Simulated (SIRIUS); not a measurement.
System: BaTiO3, space group R3m (No. 160), 5 atoms in the primitive cell.

Space group R3m:H (No. 160). a = 5.655 Å, b = 5.655 Å, c = 6.955 Å, α = 90.00°, β = 90.00°, γ = 120.00°
| atom | site | symmetry | x | y | z |
| --- | --- | --- | --- | --- | --- |
| Ba | 3a | 3m | 0.0000 | 0.0000 | 0.0000 |
| Ti | 3a | 3m | 0.3333 | 0.6667 | 0.1512 |
| O | 9b | .m | 0.4970 | 0.5030 | 0.0116 |

SIRIUS 7.12.0; PBE, all-electron FP-LAPW, no spin polarisation, no spin-orbit coupling, 5×5×5 k mesh.

Predict the main features of the band structure. The path is Γ–L–B1.

The bands leave a gap. The gap along this path is 2.44 eV and indirect, from the valence-band top at B1 to the conduction-band bottom at Γ; the smallest direct gap is 2.79 eV, between Γ and L. The top valence level at B1 is a single band, not degenerate (spin aside). The next level lies only 0.01 eV lower. The top valence band spans 0.8 eV and the lowest conduction band 1.9 eV. The direct gaps are 4.38 eV at B1, 3.38 eV at L and 2.80 eV at Γ.

LDA, GGA and most meta-GGA functionals understate gaps. In reduced coordinates of the cell that was run, L is (0.5, 0, 0) and B1 is (0.5, 0.497, −0.497).

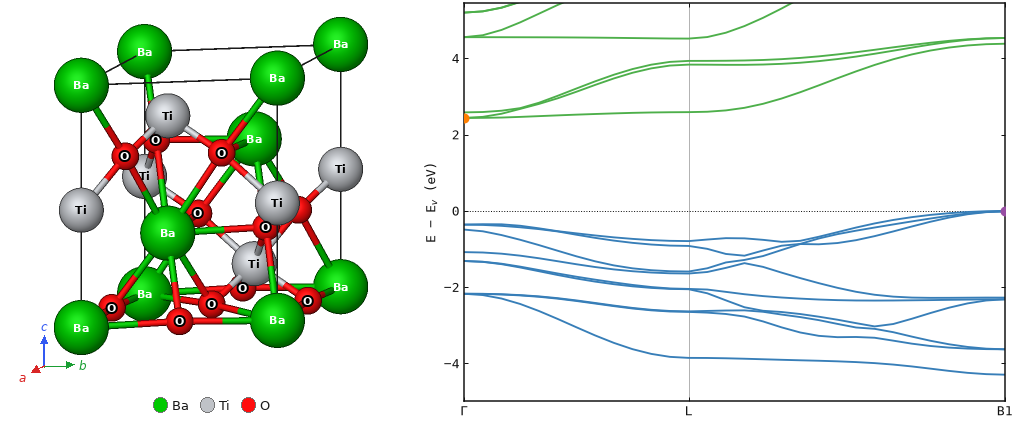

Band structure, beside the structure. Energies are counted from the top of the valence band.

Time and hardware: the PBE band structure behind this (5 atoms in its input) took 17 min (wall time) on 2 threads of Arm Neoverse V1. The host was shared with other jobs, which can slow a run.
